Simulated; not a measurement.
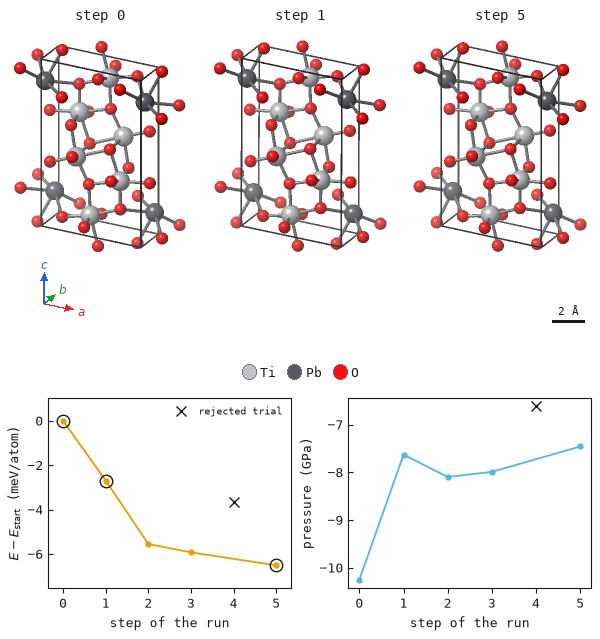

Frames of a relaxation of a crystal of Ti$_{3}$PbO$_{7}$ (set up in P2_1/m), marked on the history of the run. The picture is a ball-and-stick view of the cell of the calculation, seen slightly off an axis.

Case: volume × 1.06, shape and atoms relaxed.

Method: DFT r2SCAN, scalar-relativistic, plane waves, PAW.

Input file:
```yaml
crystal:
  lattice:
    - [6.7370616548, 0.0, -0.0032469668]
    - [0.0, 3.8800906783, 0.0]
    - [-1.5591134464, 0.0, 10.8556040159]
  atoms:
    - { symbol: Ti, position: [0.5515723496, 0.75, 0.898582905] }
    - { symbol: Ti, position: [0.4484276504, 0.25, 0.101417095] }
    - { symbol: Ti, position: [0.6943153443, 0.75, 0.5652551995] }
    - { symbol: Ti, position: [0.3056846557, 0.25, 0.4347448005] }
    - { symbol: Ti, position: [0.2538455445, 0.75, 0.6553430627] }
    - { symbol: Ti, position: [0.7461544555, 0.25, 0.3446569373] }
    - { symbol: Pb, position: [0.0044465716, 0.75, 0.1502470732] }
    - { symbol: Pb, position: [0.9955534284, 0.25, 0.8497529268] }
    - { symbol: O, position: [0.473886419, 0.75, 0.0731754521] }
    - { symbol: O, position: [0.526113581, 0.25, 0.9268245479] }
    - { symbol: O, position: [0.744329987, 0.75, 0.3829800275] }
    - { symbol: O, position: [0.255670013, 0.25, 0.6170199725] }
    - { symbol: O, position: [0.3555032131, 0.75, 0.4787452777] }
    - { symbol: O, position: [0.6444967869, 0.25, 0.5212547223] }
    - { symbol: O, position: [0.8323501713, 0.75, 0.9443107856] }
    - { symbol: O, position: [0.1676498287, 0.25, 0.0556892144] }
    - { symbol: O, position: [0.9553023206, 0.75, 0.6290609411] }
    - { symbol: O, position: [0.0446976794, 0.25, 0.3709390589] }
    - { symbol: O, position: [0.5660275438, 0.75, 0.7143297344] }
    - { symbol: O, position: [0.4339724562, 0.25, 0.2856702656] }
    - { symbol: O, position: [0.2505427961, 0.75, 0.8237742543] }
    - { symbol: O, position: [0.7494572039, 0.25, 0.1762257457] }
basis:
  ecutwfc: 500
kpoints:
  mp_grid: { grid: [4, 8, 4] }
hamiltonian:
  xc: r2scan
scf:
  occupations: { method: gaussian, width: 0.02 }
output:
  forces: true
  stress: true
  eigenvalues: true
relax:
  adjacent_minimum: "off"
  f_tol: 0.01
  max_steps: 30
  cell: { stress_tol: 0.1, fix: [volume] }
```

Command:
```bash
dft run input.yaml --threads 4 --pin off --max-ram 10240MiB --backend cpu --events-out ev --progress --plain --runs-dir out
```

### What happens along the run?

The run was cut off at its time limit before the relaxation converged, so the last structure is only a point on the way. The energy falls by 6.5 meV per atom in 4 accepted moves (5 points after the start). Largest force component: 0.72 eV/Å at the start, 0.066 eV/Å at the end. The pressure goes from −10.25 to −7.46 GPa. The line search rejected the trial step at point 4 of the run, counted from 0. The largest moves relative to the cell, 0.12 Å, are those of Pb7 and Pb8. Pb7 goes along [−3 0 −1]. By element the largest moves are Pb 0.12 Å, O 0.09 Å, Ti 0.05 Å. The drawn cell changes at constant volume: a 6.737 → 6.765 Å (+0.4 %), b 3.880 → 3.838 Å (−1.1 %), c 10.967 → 11.042 Å (+0.7 %). Some distances before and after: Ti3–O13 2.344 → 2.420 Å, Ti5–O13 2.144 → 2.092 Å, Ti5–O17 1.991 → 2.025 Å, Ti1–O19 2.037 → 2.068 Å. Among the angles between lasting bonds that change: O15–Pb8–O21 160.0° → 166.3°, Ti1–O15–Pb8 111.7° → 116.1°, O16–Pb8–O21 82.3° → 86.2°. The space group stays P2_1/m (No. 11). From step 0 to 1: Pb atoms move most (0.15 Å), energy −2.7 meV per atom. From step 1 to 5: Pb atoms move most (0.09 Å), energy −3.8 meV per atom.

The r2SCAN fixed-volume relaxation behind this (22 atoms in its input) was stopped at its time limit after 3.4 min of wall time on 4 threads of virtual AMD Turin (Zen 5), with a peak memory of 2.5 GiB. The host was shared, and the program was a development build.
